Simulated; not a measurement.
## Ti: a failed or faulty run and its cure

System: Ti (Im-3m, 1 atom in the cell).
Method of run A: DFT, r2SCAN, plane waves, PAW, Ueff = 40 eV on Ti d, no spin polarisation.

The structure derives from an entry of the Crystallography Open Database. Some settings of this run were made unusual or wrong on purpose. Text and figures count atoms from 1; the logs count them from 0 in places.

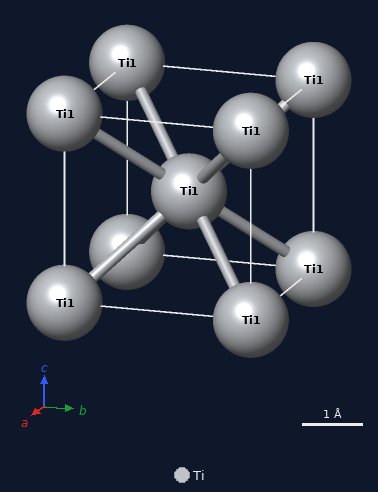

Fig. 1: The structure as given in the input (ball-and-stick view of the cell 2 times as large as that of the calculation, set on its symmetry axes, seen slightly off an axis; atoms are numbered from 1 in the order of the input).

### The input, run A
```yaml
crystal:
  lattice:
    - [-1.6419938854, 1.6419938854, 1.6419938854]
    - [1.6419938854, -1.6419938854, 1.6419938854]
    - [1.6419938854, 1.6419938854, -1.6419938854]
  atoms:
    - { symbol: Ti, position: [0.0, 0.0, 0.0] }
basis:
  ecutwfc: 500
kpoints:
  mp_grid: { grid: [18, 18, 18] }
hamiltonian:
  xc: r2scan
  hubbard: { sites: [{ species: Ti, l: d, u_eff: 40.0 }] }
scf:
  occupations: { method: gaussian, width: 0.1 }
  max_iter: 80
output:
  forces: true
  eigenvalues: true
  stress: true
```

Command:
```bash
dft run input.yaml --threads 1 --pin off --max-ram 2560MiB --backend cpu --events-out ev --progress --plain --runs-dir out
```

Hardware: 1 thread of Intel Xeon (Granite Rapids), 192 GiB of memory available, shared host.

### Output, shortened to warnings, some set-up lines, iterations and results (run A)
```
Basis set: ecut = 500 eV, 429 PW (Γ), exchange–correlation on 96×96×96 points (64 copies of the dense FFT grid, shifted against one another)
Symmetry: 48 space group operations
k-points: 195 of 5832
Initial density: superposition of atomic densities (chi_scale 0.1, normalization cell)
[...]
SCF iter   1: F=—  HF=-2473.965048 eV  |F-HF|=—  |Δ(HF+E_count)|=         —  Δρ=2.06e-1  dr2=8.74e0  dr2_τ=1.21e-1  ethr=3.10e-3  ⟨swp⟩=4.4  Hψ=10269  notcnv=0
SCF iter   2: F=—  HF=-2473.478127 eV  |F-HF|=—  |Δ(HF+E_count)|=   4.87e-1  Δρ=6.10e-2  dr2=4.71e-1  dr2_τ=1.09e-1  ethr=3.10e-3  ⟨swp⟩=4.0  Hψ=6546  notcnv=0  defer=49
SCF iter   3: F=—  HF=-2476.487418 eV  |F-HF|=—  |Δ(HF+E_count)|=    3.01e0  Δρ=2.29e-2  dr2=5.24e-2  dr2_τ=1.18e-2  ethr=3.10e-3  ⟨swp⟩=4.2  Hψ=6830  notcnv=0  defer=55
SCF iter   4: F=—  HF=-2476.697724 eV  |F-HF|=—  |Δ(HF+E_count)|=   2.10e-1  Δρ=5.51e-3  dr2=6.04e-3  dr2_τ=1.38e-4  ethr=4.37e-4  ⟨swp⟩=3.4  Hψ=5768  notcnv=0  defer=57
SCF iter   5: F=—  HF=-2476.716697 eV  |F-HF|=—  |Δ(HF+E_count)|=   1.90e-2  Δρ=3.63e-4  dr2=2.27e-5  dr2_τ=4.84e-6  ethr=5.04e-5  ⟨swp⟩=3.7  Hψ=4254  notcnv=0  defer=56
SCF iter   6: F=—  HF=-2476.717038 eV  |F-HF|=—  |Δ(HF+E_count)|=   3.42e-4  Δρ=1.35e-4  dr2=3.30e-6  dr2_τ=9.74e-8  ethr=1.89e-7  ⟨swp⟩=2.7  Hψ=3499  notcnv=0  defer=56
SCF iter   7: F=—  HF=-2476.717040 eV  |F-HF|=—  |Δ(HF+E_count)|=   1.43e-6  Δρ=2.32e-5  dr2=1.02e-7  dr2_τ=1.31e-9  ethr=2.75e-8  ⟨swp⟩=3.0  Hψ=3401  notcnv=0  defer=55
SCF iter   8: F=-2476.717040 eV  HF=-2476.717040 eV  |F-HF|=1.50e-9  |Δ(HF+E_count)|=   3.65e-8  Δρ=3.13e-6  dr2=1.84e-9  dr2_τ=4.04e-11  ethr=8.33e-10  ⟨swp⟩=8.3  Hψ=11791  …
SCF 1 converged in 8 iterations: F = -2476.717040 eV  dr2 = 1.84e-9
SCF converged after 8 iterations
Free energy (F): -2476.717040 eV
Harris-Foulkes:  -2476.717040 eV  (|F-HF|=1.50e-9)
Internal energy: -2476.714770 eV  (E = F + TS)
E sigma→0 (E₀):  -2476.715905 eV
Entropy (-TS):   -0.002270 eV (-2.270 meV/atom)
Fermi energy:    23.290907 eV
--- Per-component energies (eV) ---
  E_band       = -181.453853
  E_kinetic    = 276.458150
  E_local      = -757.813400  (includes V_loc(G=0)·N_el)
  E_nonlocal   = 0.324358
  E_hartree    = 293.186419
  E_xc         = -93.079840
  E_vxc        = -132.447302  (∫ρ·V_xc dr)
  E_hubbard    = 1.279978  (on-site DFT+U / exact-exchange correction)
  E_vhub       = 1.271069  (the Hubbard potential's part of the band-sum identity)
  E_paw        = -1047.889423  (= ΣΔE_a)
  E_vpaw       = -164.306534  (= ΣTr[D̂ρ^β])
  E_aug_tail   = 0.000092  (compensation charges beyond the density's cutoff)
  E_vtau       = 8.685407  (kinetic-family band-sum trace: ∫τ·v_τ [+ j·A + Jᵃ·Aᵃ] dr)
  E_ewald      = -1148.927648
  E_core_change = -0.253457  (= ΣΔE_core)
  E_smearing   = -0.002270  (= −TS)
  E_closure    = 0.000000  (closes the sum)
  Σ components = -2476.717040   (vs F -2476.717040, Δ=0.00e0)
--- Forces (eV/Å), atoms counted from 1 ---
  atom   1  Ti     0.00000000     0.00000000    -0.00000000
  max |Σ_I F_I| component: 1.97e-31 eV/Å
--- Stress (GPa, compression-positive) ---
      268.702911      -0.000000      -0.000000
        0.000000     268.702911       0.000000
        0.000000      -0.000000     268.702911
  P = ⅓ Tr σ = 268.7029 GPa (2687.029 kbar)
Occupation matrices written to [file]
```

> What went wrong, and how is the input to be mended?

This input holds a deliberate fault: an enormous or negative U (`hamiltonian.hubbard`). Such a U lies far outside the physical range. The run converged all the same; its numbers are those of the faulty input and shouldn't be used.

A run of the same system that converges differs from this input as follows (lines with − go, lines with + come):
```diff
-  hubbard: { sites: [{ species: Ti, l: d, u_eff: 40.0 }] }
-  max_iter: 80
```

### Output, shortened to warnings, some set-up lines, iterations and results (run B)
```
Basis set: ecut = 500 eV, 429 PW (Γ), exchange–correlation on 96×96×96 points (64 copies of the dense FFT grid, shifted against one another)
Symmetry: 48 space group operations
k-points: 195 of 5832
Initial density: superposition of atomic densities (neutral atoms: chi_scale 0, normalization atom), corrected by the library's trained network
[...]
SCF iter   1: F=—  HF=-2504.215960 eV  |F-HF|=—  |Δ(HF+E_count)|=         —  Δρ=1.46e-2  dr2=3.29e-2  dr2_τ=6.20e-3  ethr=1.77e-3  ⟨swp⟩=4.6  Hψ=10726  notcnv=0
SCF iter   2: F=—  HF=-2504.234410 eV  |F-HF|=—  |Δ(HF+E_count)|=   1.84e-2  Δρ=4.94e-3  dr2=3.07e-3  dr2_τ=7.65e-4  ethr=2.75e-4  ⟨swp⟩=2.7  Hψ=5166  notcnv=0  defer=23
SCF iter   3: F=—  HF=-2504.233820 eV  |F-HF|=—  |Δ(HF+E_count)|=   5.90e-4  Δρ=1.91e-3  dr2=2.16e-4  dr2_τ=6.20e-5  ethr=2.56e-5  ⟨swp⟩=2.9  Hψ=3760  notcnv=0  defer=23
SCF iter   4: F=—  HF=-2504.234229 eV  |F-HF|=—  |Δ(HF+E_count)|=   4.10e-4  Δρ=3.00e-4  dr2=8.56e-6  dr2_τ=7.44e-7  ethr=1.80e-6  ⟨swp⟩=2.0  Hψ=2933  notcnv=0  defer=23
SCF iter   5: F=—  HF=-2504.234245 eV  |F-HF|=—  |Δ(HF+E_count)|=   1.53e-5  Δρ=5.79e-5  dr2=2.99e-7  dr2_τ=1.03e-8  ethr=7.13e-8  ⟨swp⟩=2.7  Hψ=2976  notcnv=0  defer=23
SCF iter   6: F=-2504.234245 eV  HF=-2504.234245 eV  |F-HF|=1.24e-9  |Δ(HF+E_count)|=   5.80e-7  Δρ=3.97e-6  dr2=1.16e-9  dr2_τ=1.58e-10  ethr=8.33e-10  ⟨swp⟩=5.4  Hψ=8683  …
SCF 1 converged in 6 iterations: F = -2504.234245 eV  dr2 = 1.16e-9
SCF converged after 6 iterations
Free energy (F): -2504.234245 eV
Harris-Foulkes:  -2504.234245 eV  (|F-HF|=1.24e-9)
Internal energy: -2504.223717 eV  (E = F + TS)
E sigma→0 (E₀):  -2504.228981 eV
Entropy (-TS):   -0.010528 eV (-10.528 meV/atom)
Fermi energy:    12.835491 eV
--- Per-component energies (eV) ---
  E_band       = -174.117757
  E_kinetic    = 271.977944
  E_local      = -820.176196  (includes V_loc(G=0)·N_el)
  E_nonlocal   = 7.512984
  E_hartree    = 334.959246
  E_xc         = -92.569882
  E_vxc        = -132.329988  (∫ρ·V_xc dr)
  E_paw        = -1056.746806  (= ΣΔE_a)
  E_vpaw       = -180.146456  (= ΣTr[D̂ρ^β])
  E_aug_tail   = 0.000098  (compensation charges beyond the density's cutoff)
  E_vtau       = 9.126150  (kinetic-family band-sum trace: ∫τ·v_τ [+ j·A + Jᵃ·Aᵃ] dr)
  E_ewald      = -1148.927648
  E_core_change = -0.253457  (= ΣΔE_core)
  E_smearing   = -0.010528  (= −TS)
  E_closure    = 0.000000  (closes the sum)
  Σ components = -2504.234245   (vs F -2504.234245, Δ=0.00e0)
--- Forces (eV/Å), atoms counted from 1 ---
  atom   1  Ti    -0.00000000    -0.00000000    -0.00000000
  max |Σ_I F_I| component: 5.75e-32 eV/Å
--- Stress (GPa, compression-positive) ---
       -3.145305      -0.000000      -0.000000
        0.000000      -3.145305      -0.000000
       -0.000000      -0.000000      -3.145305
  P = ⅓ Tr σ = -3.1453 GPa (-31.453 kbar)
```

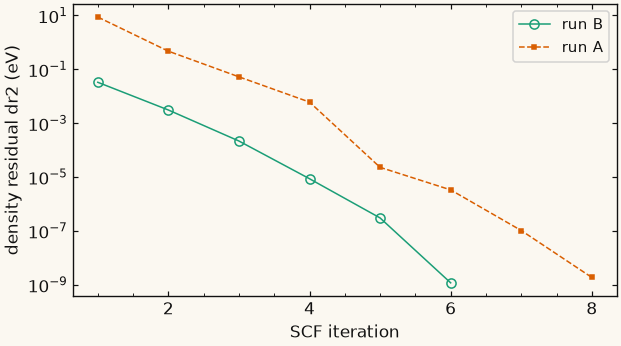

Fig. 2: Convergence of the two runs: density residual dr2 against the SCF iteration. Run B takes 6 iterations in all, and run A takes 8.

### The two runs side by side

| quantity | run A | run B |
| --- | --- | --- |
| outcome | converged | converged |
| free energy per atom (eV) | −2476.7170 | −2504.2342 |
| energy per atom, smearing taken to zero (eV) | −2476.7159 | −2504.2290 |
| gap on the mesh (eV) | 0.00 | 0.00 |
| pressure (GPa) | 268.70 | −3.15 |
| largest force (eV/Å) | 0.000 | 0.000 |
| SCF iterations | 8 | 6 |
| irreducible k-points | 195 | 195 |
| plane waves at Γ | 429 | 429 |
| wall time (shared host) | 3.9 s | 2.3 s |

The total energies belong to different models, so their difference says nothing on which is more stable or more accurate. The pressure goes from 268.70 to −3.15 GPa. The SCF takes 6 iterations against 8. On the same kind of shared host run B took about 0.59 times as long. The two runs start from different initial densities, which also moves the count.
